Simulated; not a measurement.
Start from this file.

```cif
data_structure
_symmetry_space_group_name_H-M 'P 1'
_symmetry_Int_Tables_number 1
_cell_length_a 8.0601
_cell_length_b 8.0601
_cell_length_c 25.6780
_cell_angle_alpha 90.000
_cell_angle_beta 90.000
_cell_angle_gamma 120.000
_cell_volume 1444.70
loop_
_atom_site_label
_atom_site_type_symbol
_atom_site_fract_x
_atom_site_fract_y
_atom_site_fract_z
_atom_site_occupancy
Ge1 Ge 0.66667 0.33333 0.38231 1
Ge2 Ge 0.66667 0.83333 0.38231 1
Ge3 Ge 0.16667 0.33333 0.38231 1
Ge4 Ge 0.16667 0.83333 0.38231 1
Ge5 Ge 0.50000 0.50000 0.41434 1
Ge6 Ge 0.50000 0.00000 0.41434 1
Ge7 Ge 0.00000 0.50000 0.41434 1
Ge8 Ge 0.00000 0.00000 0.41434 1
Ge9 Ge 0.96345 0.48169 0.51173 1
Ge10 Ge 0.96989 0.98488 0.51131 1
Ge11 Ge 0.51806 0.50988 0.51034 1
Ge12 Ge 0.51806 0.00819 0.51034 1
Ge13 Ge 0.83195 0.66772 0.55966 1
Ge14 Ge 0.83196 0.16414 0.55964 1
Ge15 Ge 0.31376 0.65689 0.51639 1
Ge16 Ge 0.32093 0.16047 0.52887 1
H1 H 0.66404 0.33203 0.32155 1
H2 H 0.66244 0.83128 0.32169 1
H3 H 0.17054 0.33567 0.32165 1
H4 H 0.17052 0.83482 0.32165 1
C1 C 0.29714 0.30088 0.63659 1
N1 N 0.36939 0.18489 0.61119 1
C2 C 0.29770 0.99687 0.63667 1
H5 H 0.33137 0.31695 0.67839 1
H6 H 0.14124 0.22975 0.63125 1
H7 H 0.36391 0.44239 0.61816 1
H8 H 0.51692 0.25888 0.61262 1
H9 H 0.33216 0.01536 0.67845 1
H10 H 0.36467 0.92231 0.61825 1
H11 H 0.14179 0.91176 0.63139 1
```

What does this file describe?

Answer. Chemical formula Ge16H11C2N. Cell content 16 Ge, 11 H, 2 C, 1 N; Z = 1.

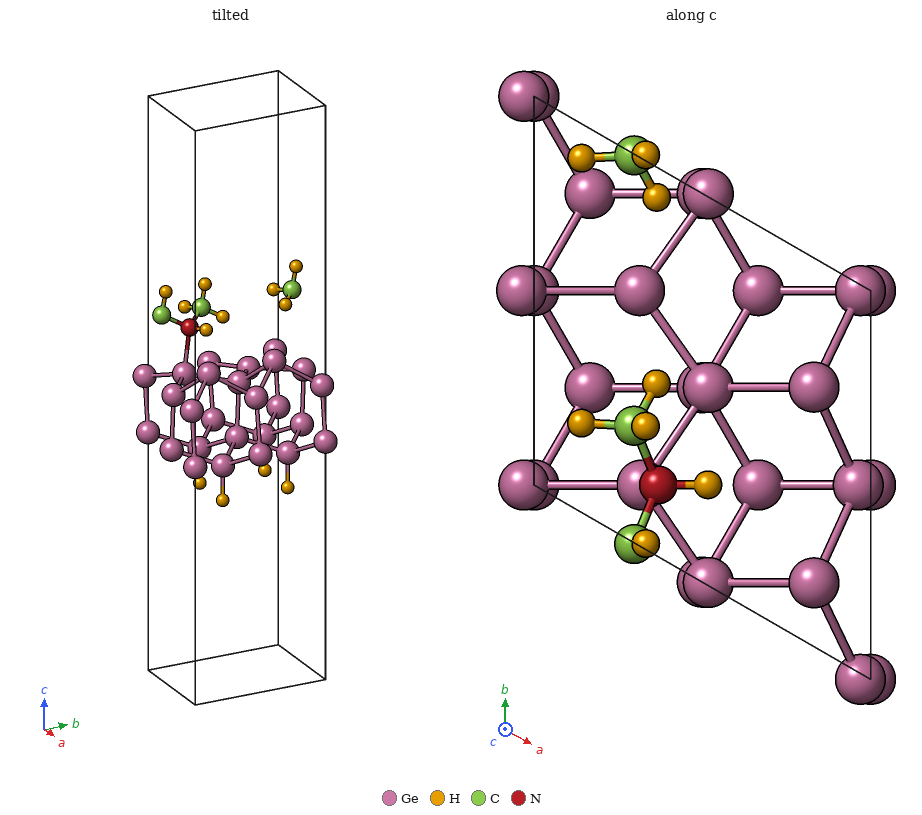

Crystal structure, ball-and-stick style, seen slightly off an axis and along the c axis. Atoms at the boundary of the simulation cell (the box) are drawn once for each face, edge or corner they touch.

The structure comes from a structure based on an entry of the Crystallography Open Database, from which, or from its relaxed cell, a slab was cut and an adsorbate added. The atoms were relaxed in a fixed cell with the program, DFT PBE+D3(BJ), scalar-relativistic, plane waves, PAW, but for eight held in place.

Cost: the PBE+D3(BJ) relaxation behind this (30 atoms in its input) took 33 min (wall time) on 4 threads of Intel Xeon at 2.5 GHz (Skylake/Cascade Lake), with a peak memory of 4.3 GiB. Command: `dft run input.yaml --threads 4 --pin off --max-ram 10240MiB --backend cpu --events-out ev --progress --plain --runs-dir out`. The host was shared, and the program was a development build.
